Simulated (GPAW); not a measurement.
# TiSeS (P3m1) in GPAW: single point with PBEsol

Aim: the single point of TiSeS with PBEsol.

All numbers are computed with GPAW 26.7.0; they aren't measurements. Logs are shortened: lines on timing, memory, paths and dates and some standing lists are left out, and cuts for length are marked. The log counts tension as positive stress, the text compression.

## 1. The structure

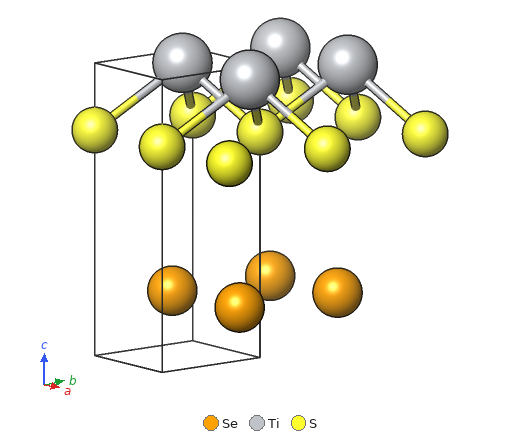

The structure, seen slightly off an axis (selenium orange, titanium light grey, sulfur yellow).

The cell comes from a database or a generator and needn't be the stable form of this composition.

## 2. Single point, PBEsol

run.py reads:

```python
from ase import Atoms
from ase.dft.bandgap import bandgap
from ase.io import write
from ase.units import GPa
from gpaw import GPAW, PW, setup_paths

setup_paths.insert(0, '.')

atoms = Atoms(['Se', 'Ti', 'S'],
              cell=[[3.4882679803, 0.0, 0.0],
                    [-1.7441339901, 3.0209286861, 0.0],
                    [0.0, 0.0, 6.18189375]],
              scaled_positions=[[0.6666666667, 0.3333333333, 0.24321068],
                                [0.3333333333, 0.6666666667, 0.9859768],
                                [0.0, 0.0, 0.77081351]],
              pbc=True)

calc = GPAW(mode=PW(450),
            xc='PBEsol',
            kpts={'size': (7, 7, 4), 'gamma': True},
            occupations={'name': 'fermi-dirac', 'width': 0.05},
            nbands=24,
            maxiter=120,
            txt='gpaw.txt')
atoms.calc = calc
energy = atoms.get_potential_energy()
forces = atoms.get_forces()
stress = atoms.get_stress()
calc.write('gs.gpw')
write('result.traj', atoms)
print(f'Energy: {energy:.6f} eV')
print('Forces (eV/A):')
print(forces.round(4))
print('Stress (GPa):', (stress / GPa).round(3))
print('Fermi level:', round(calc.get_fermi_level(), 4), 'eV')
print(f'Gap: {bandgap(calc)[0]:.4f} eV, direct: {bandgap(calc, direct=True)[0]:.4f} eV')
```

Potentials or basis: PAW data sets generated in the run's folder for this functional, pw.

The run is started by

```
$ gpaw-setup -f PBEsol S Se Ti
$ OMP_NUM_THREADS=1 python run.py
```

gpaw.txt:

```text
__  _  _
 | _ |_)|_||  |
 |__||  | ||/\| - 26.7.0

Input parameters:
  mode=PW(ecut=450.00000000000006),
  kpts=MonkhorstPack(size=(7, 7, 4), gamma=True),
  maxiter=120,
  nbands=24,
  occupations=Occupations(name='fermi-dirac', width=0.05),
  xc=XC(name='PBEsol')

Diagonalizing LCAO Hamiltonian
Converting LCAO to pw mode

         Ti

       S

            Se

Atoms  # Å, Bohr magnetons
|   | symbol |         x |        y |        z |    initial magnetic moments |
|---|--------|-----------|----------|----------|-----------------------------|
| 0 |     Se |  1.744134 | 1.006976 | 1.503503 | ( 0.0000,  0.0000,  0.0000) |
| 1 |     Ti | -0.000000 | 2.013952 | 6.095204 | ( 0.0000,  0.0000,  0.0000) |
| 2 |      S |  0.000000 | 0.000000 | 4.765087 | ( 0.0000,  0.0000,  0.0000) |

Unit cell  # Å
| periodic |         x |        y |        z |  lengths |     angles |
|----------|-----------|----------|----------|----------|------------|
|      yes |  3.488268 | 0.000000 | 0.000000 | 3.488268 |  90.000000 |
|      yes | -1.744134 | 3.020929 | 0.000000 | 3.488268 |  90.000000 |
|      yes |  0.000000 | 0.000000 | 6.181894 | 6.181894 | 120.000000 |

Number of symmetries: 6
Symmetry operations  # r_c * U_cc + t_c -> r_c
|   | kind |            matrix            |
|---|------|------------------------------|
| 0 |  σ   |  1, 1, 0,  0,-1, 0,  0, 0, 1 |
| 1 |  E   |  1, 0, 0,  0, 1, 0,  0, 0, 1 |
| 2 |  C3  |  0, 1, 0, -1,-1, 0,  0, 0, 1 |
| 3 |  σ   |  0,-1, 0, -1, 0, 0,  0, 0, 1 |
| 4 |  σ   | -1, 0, 0,  1, 1, 0,  0, 0, 1 |
| 5 |  C3  | -1,-1, 0,  1, 0, 0,  0, 0, 1 |

BZ-sampling:
  Number of BZ points: 196
  Number of IBZ points: 28

  Monkhorst-Pack size: [7, 7, 4]
  Monkhorst-Pack shift: [0.0, 0.0, 0.125]

K-points  # in reciprocal-cell coordinates
|     |                                coordinates |     weight |
|-----|--------------------------------------------|------------|
|   0 | (  0.00000000,   0.00000000,   0.00000000) | 0.00510204 |
|   1 | (  0.00000000,   0.00000000,   0.25000000) | 0.01020408 |
|   2 | (  0.00000000,   0.00000000,   0.50000000) | 0.00510204 |
|   3 | (  0.14285714,   0.00000000,  -0.25000000) | 0.03061224 |
|   4 | (  0.14285714,   0.00000000,   0.00000000) | 0.03061224 |
|   5 | (  0.14285714,   0.00000000,   0.25000000) | 0.03061224 |
|   6 | (  0.14285714,   0.00000000,   0.50000000) | 0.03061224 |
|   7 | (  0.28571429,  -0.14285714,   0.00000000) | 0.03061224 |
|   8 | (  0.28571429,  -0.14285714,   0.25000000) | 0.06122449 |
|   9 | (  0.28571429,  -0.14285714,   0.50000000) | 0.03061224 |
| ... |                                            |            |
|  27 | (  0.42857143,   0.42857143,   0.50000000) | 0.03061224 |

Plane wave coefficients: 1426
Cutoff: 450.00000000000006 eV

Spin-components: 1 (collinear spins)
Bands:           24
Projectors:      16
Spin-degeneracy: 2
Datatype:        complex128

Parallelization:
  kpt:    1
  domain: 1
  band:   1

Density:
  Valence electrons: 24.0
  Components: 1
  Grid points: [18 18 32]
  Charge: 0.0  # |e|

Potential:
  Grid points: [18 18 32]

species:
  Se:
    name:    Selenium
    Z:       34.0
    valence: 6
    core:    28
    charge:  0.0  # [|e|]
    compensation charges:
      type: gauss
      rc: 0.27  # [Å]
      lmax: 2
    cutoffs:
      filter: 1.77  # [Å]
      core: 2.67  # [Å]
    projectors
    | kind |    occ | energy [eV] | rcut [Å] |
    |------|--------|-------------|----------|
    |   4s |  2.000 |     -17.281 |    0.847 |
    |   4p |  4.000 |      -6.511 |    1.005 |
    |    s |        |       9.930 |    0.847 |
    |    p |        |      20.700 |    1.005 |
    |    d |        |       0.000 |    0.847 |

    Using partial waves for Se as LCAO basis

  Ti:
    name:    Titanium
    Z:       22.0
    valence: 12
    core:    10
    charge:  0.0  # [|e|]
    compensation charges:
      type: gauss
      rc: 0.38  # [Å]
      lmax: 2
    cutoffs:
      filter: 2.23  # [Å]
      core: 1.02  # [Å]
    projectors
    | kind |    occ | energy [eV] | rcut [Å] |
    |------|--------|-------------|----------|
    |   3s |  2.000 |     -62.441 |    1.270 |
    |   4s |  2.000 |      -4.477 |    1.270 |
    |   3p |  6.000 |     -38.776 |    1.058 |
    |   4p |  0.000 |      -1.449 |    1.058 |
    |   3d |  2.000 |      -4.275 |    1.058 |
    |    d |        |      22.937 |    1.058 |

    Using partial waves for Ti as LCAO basis

  S:
    name:    Sulfur
    Z:       16.0
    valence: 6
    core:    10
    charge:  0.0  # [|e|]
    compensation charges:
      type: gauss
      rc: 0.24  # [Å]
      lmax: 2
    cutoffs:
      filter: 1.77  # [Å]
      core: 1.66  # [Å]
    projectors
    | kind |    occ | energy [eV] | rcut [Å] |
    |------|--------|-------------|----------|
    |   3s |  2.000 |     -17.192 |    0.974 |
    |   3p |  4.000 |      -6.978 |    0.979 |
    |    s |        |      10.020 |    0.974 |
    |    p |        |      20.234 |    0.979 |
    |    d |        |       0.000 |    0.900 |

    Using partial waves for S as LCAO basis

Reference energy: -100096.278583  # eV

eigensolver:
  PPCG
  Converge bands: occupied
  niter=2

density mixing:
  MSR1-Mixer
  Pratt-step length: 0.05
  Maximum mixing coefficient: 0.75
  Old densities: 10
  SVD Regularization: 0.005
  Good broyden scale: 1.0
  Trust region scale: 1.0
  Backstep threshold: 4.0
  History deletion threshold: 6.0
  Fourier metric: weight=20.0, sigma=0.015

occupation numbers:
  Fermi-Dirac:
    width: 0.0500  # eV

poisson solver:
  ecut: 3600.0000000000005  # eV

xc functional:
  name: PBEsol with 2 nearest neighbor stencil

convergence criteria:
- Maximum [total energy] change in last 3 cyles: 0.0005 eV / valence electron
- Maximum integral of absolute [dens]ity change: 0.0001 electrons / valence electron
- Maximum integral of absolute [eigenst]ate change: 4e-08 eV^2 / valence electron
maximum number of iterations: 120

SCF iterations
|iter     | |      energy | eigst |  dens |
|---------|-|-------------|-------|-------|
|iter:   1| |  -19.634277 | -0.04 |       |
|iter:   2| |  -19.442339 | -2.16 | -1.09 |
|iter:   3| |  -19.041745 | -1.79 | -1.16 |
|iter:   4| |  -19.031942 | -2.89 | -1.54 |
|iter:   5| |  -19.035875c| -3.45 | -1.82 |
|iter:   6| |  -19.032103c| -3.87 | -2.16 |
|iter:   7| |  -19.032102c| -5.37 | -3.06 |
|iter:   8| |  -19.032108c| -5.87 | -3.43 |
|iter:   9| |  -19.032103c| -6.97 | -3.61 |
|iter:  10| |  -19.032103c| -7.97c| -4.40c|

Converged in 10 steps
Energy contributions relative to reference atoms: (reference = -100096.278583)

Energy contributions:
  Kinetic:          18.815510
  Coulomb:         -21.168783
  Zero:              0.027688
  External:          0.000000
  Xc:              -16.703040
  Entropy:          -0.006955
  Spinorbit:         0.000000
  ----------------------------
  Free energy:     -19.035581
  Extrapolated:    -19.032103

dipole moment: (-5.730599, -9.606155, 17.728212)  # |e|*Ang

Fermi level: 5.380
Eigenvalues  # (at kpt = [0.000, 0.000, 0.000])
| band index |      eig [eV] | occ [0-2] |
|------------|---------------|-----------|
|          0 |       -52.065 |     2.000 |
|        ... |               |           |
|          2 |       -28.384 |     2.000 |
|          3 |       -28.384 |     2.000 |
|          4 |        -8.438 |     2.000 |
|          5 |        -7.073 |     2.000 |
|          6 |         0.212 |     2.000 |
|          7 |         2.583 |     2.000 |
[... 8 lines left out ...]
|         16 |         8.858 |     0.000 |
|         17 |        10.942 |     0.000 |
|        ... |               |           |
|         23 |        17.506 |     0.000 |

No gap
No difference between direct/indirect transitions

Forces  # eV/Ang
|        x |       y |        z |
|----------|---------|----------|
|  0.00000 | 0.00000 |  0.09915 |  # Se   0
| -0.00000 | 0.00000 | -0.14871 |  # Ti   1
| -0.00000 | 0.00000 |  0.04880 |  # S    2

Stress tensor  # eV/Ang^3
|         x |         y |         z |
|-----------|-----------|-----------|
|  0.022904 | -0.000000 |  0.000000 |
| -0.000000 |  0.022904 | -0.000000 |
|  0.000000 |  0.000000 |  0.005987 |

# Writing to gs.gpw (mode='')
```

It took 29 s on 1 thread of Intel Xeon Platinum 8259CL at 2.50GHz (Skylake/Cascade Lake), shared host; peak memory 0.16 GiB.

Results:

| Item | Value |
| --- | --- |
| Free energy | -19.0356 eV |
| Pressure | -2.8 GPa |
| Largest force | 0.149 eV/Å |
| Band gap on the k mesh | none (metal or under the smearing width) |

Forces on the atoms (eV/Å):
```
Se   0.000  0.000  0.099
Ti   0.000  0.000 -0.149
S    0.000  0.000  0.049
```

Stress tensor (GPa, compression positive):
```
-3.67  0.00  0.00
 0.00 -3.67  0.00
 0.00  0.00 -0.96
```

Caveat: the cutoff is short for stress and forces, so pressures can be off by a GPa or more; this functional lacks dispersion, which binds the layers, so pressure and spacing across them come out too large.
